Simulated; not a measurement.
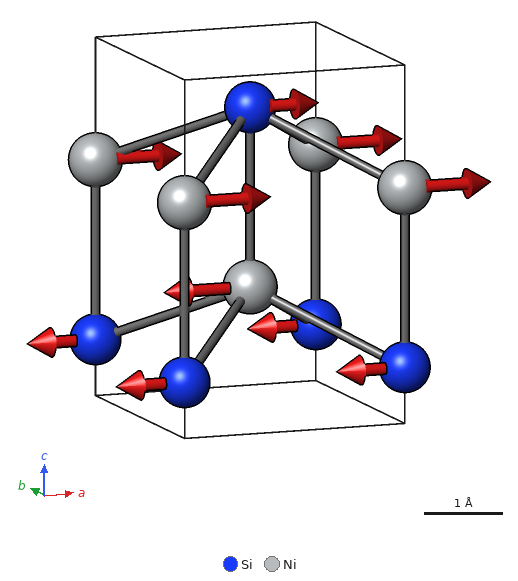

The lowest optical mode of a crystal of SiNi, space group Pmmn (No. 59), at the zone centre. The red arrows give the relative displacements of the atoms. A ball-and-stick model of the cell of the calculation, seen slightly off an axis.

Theory: DFT PBE, scalar-relativistic, plane waves, PAW. (plane-wave cutoff 420 eV; k-point mesh 14 × 12 × 10; occupations fermi dirac; smearing width 0.15 eV; no spin polarisation)

The frequencies depend somewhat on the k-mesh and the smearing.

**Is the structure stable against all modes at this point?**

Yes: this softest mode has a real frequency, and so have all others here. That speaks for this wave vector alone: the rest of the zone isn't judged here. This is the B₂g mode at 5.23 THz, the lowest optical level, Raman-active by symmetry. All motion is along a; atoms of one kind move against one another, with no net shift of any sublattice; it mainly bends the Ni–Si bonds; the kinetic energy is shared as Ni 79 %, Si 21 %.

Limits of the set-up: an element that often carries a moment was run without spin polarisation.

Timing: a run of the PBE phonon calculation behind this took 2.3 min of wall time on 2 threads of Arm Neoverse V1, with a peak memory of 1.6 GiB. Command: `dft run input.yaml --threads 2 --pin off --max-ram 7168MiB --backend cpu --events-out ev --progress --plain --runs-dir out`. The host was shared, so the time is rough. The program was a development build.
